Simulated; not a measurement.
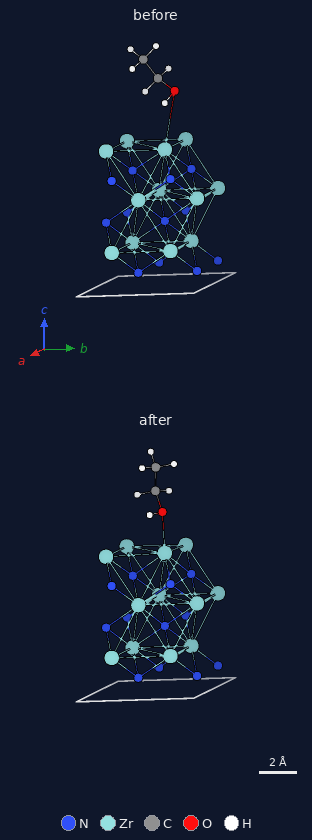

The structure of a slab of composition Zr12H6C2N12O (cut from the Fm-3m phase) before (top) and after (bottom) a constrained relaxation, at one scale.

The picture is a ball-and-stick view of the cell of the calculation, outlined in the plane, without the vacuum (origin shifted), seen slightly off an axis.

Case: 1 EtOH a cell, tilted, over a top Zr site. The slab is the (1 1 1) face of ZrN with EtOH on it. 12 atoms are held fixed.

All numbers below come from an electronic-structure code, DFT PBE+D3(BJ), scalar-relativistic, plane waves, PAW.

Input file:
```yaml
crystal:
  lattice:
    - [6.4475937654, 0.0, 0.0]
    - [-3.2237968827, 5.5837799941, 0.0]
    - [0.0, 0.0, 27.6027478308]
  atoms:
    - { symbol: "N", position: [0.1666666667, 0.3333333333, 0.2898262176] }
    - { symbol: "N", position: [0.1666666667, 0.8333333333, 0.2898262176] }
    - { symbol: "N", position: [0.6666666667, 0.3333333333, 0.2898262176] }
    - { symbol: "N", position: [0.6666666667, 0.8333333333, 0.2898262176] }
    - { symbol: Zr, position: [0.3333333333, 0.1666666667, 0.3375065998] }
    - { symbol: Zr, position: [0.3333333333, 0.6666666667, 0.3375065998] }
    - { symbol: Zr, position: [0.8333333333, 0.1666666667, 0.3375065998] }
    - { symbol: Zr, position: [0.8333333333, 0.6666666667, 0.3375065998] }
    - { symbol: "N", position: [0.5, 0.5, 0.385186982] }
    - { symbol: "N", position: [0.5, 0.0, 0.385186982] }
    - { symbol: "N", position: [0.0, 0.5, 0.385186982] }
    - { symbol: "N", position: [0.0, 0.0, 0.385186982] }
    - { symbol: Zr, position: [0.6666666667, 0.3333333333, 0.4345857242] }
    - { symbol: Zr, position: [0.6666666667, 0.8333333333, 0.4345857242] }
    - { symbol: Zr, position: [0.1666666667, 0.3333333333, 0.4345857242] }
    - { symbol: Zr, position: [0.1666666667, 0.8333333333, 0.4345857242] }
    - { symbol: "N", position: [0.8333333333, 0.6666666667, 0.4810714587] }
    - { symbol: "N", position: [0.8333333333, 0.1666666667, 0.4810714587] }
    - { symbol: "N", position: [0.3333333333, 0.6666666667, 0.4810714587] }
    - { symbol: "N", position: [0.3333333333, 0.1666666667, 0.4810714587] }
    - { symbol: Zr, position: [0.0, 0.5, 0.5275875175] }
    - { symbol: Zr, position: [0.0, 0.0, 0.5275875175] }
    - { symbol: Zr, position: [0.5, 0.5, 0.5275875175] }
    - { symbol: Zr, position: [0.5, 0.0, 0.5275875175] }
    - { symbol: C, position: [-0.2054029869, 0.2434389822, 0.700769551] }
    - { symbol: C, position: [-0.288307593, 0.3391497949, 0.6590599355] }
    - { symbol: O, position: [-0.0954185712, 0.5496037305, 0.6404458466] }
    - { symbol: H, position: [-0.3605908701, 0.0797809077, 0.7158876111] }
    - { symbol: H, position: [-0.1250634381, 0.3803715785, 0.7298210065] }
    - { symbol: H, position: [-0.0702198978, 0.197689933, 0.6877346169] }
    - { symbol: H, position: [-0.3711953754, 0.2008016191, 0.6301751301] }
    - { symbol: H, position: [-0.4261961978, 0.3799979704, 0.6725730829] }
    - { symbol: H, position: [0.0, 0.5, 0.6203319071] }
basis:
  ecutwfc: 420
kpoints:
  mp_grid: { grid: [4, 4, 1] }
hamiltonian:
  xc: pbe
  dispersion: d3bj
scf:
  occupations: { method: gaussian, width: 0.1 }
output:
  forces: true
  eigenvalues: true
  write_density: true
  write_potential: true
  elf: true
  volumetric_format: npy
relax:
  adjacent_minimum: "off"
  f_tol: 0.04
  max_steps: 100
  constraints: [{ sites: [0, 1, 2, 3, 4, 5, 6, 7, 8, 9, 10, 11] }]
efield:
  axis: 3
  dipole_correction: true
  ramp_width: 0.04
```

Run as
```bash
dft run input.yaml --threads 4 --pin off --max-ram 10240MiB --backend cpu --events-out ev --progress --plain --runs-dir out
```

**Describe what moved and what it gained.**

The largest move is that of H29, 1.35 Å at 65° to the normal (−c side). Largest moves by element: H 1.35 Å, O 1.27 Å, C 0.95 Å, Zr 0.08 Å, N 0.01 Å. The cell doesn't change. Near-neighbour distances that change, for instance: Zr21–O27 3.222 → 2.301 Å, Zr15–Zr21 3.171 → 3.236 Å, Zr13–Zr21 3.171 → 3.233 Å, C26–O27 1.402 → 1.454 Å. Bond angles that change, for instance: O27–C26–H32 108.8° → 104.7°, C26–O27–H33 106.6° → 110.3°, C25–C26–H32 109.1° → 112.7°. The energy falls by 0.748 eV per cell of the calculation in 17 geometry steps. Largest force component: 1 eV/Å at the start, 0.026 eV/Å at the end.

Limits of the set-up: the periodic images lie only 6.4 Å apart, so the values are limited by the cell's size.

Run time: the PBE+D3(BJ) relaxation behind this (33 atoms in its input) took 8 min of wall time on 4 threads of Intel Xeon 6975P-C (Granite Rapids), with a peak memory of 3.4 GiB. The host was shared, and the program was a development build.
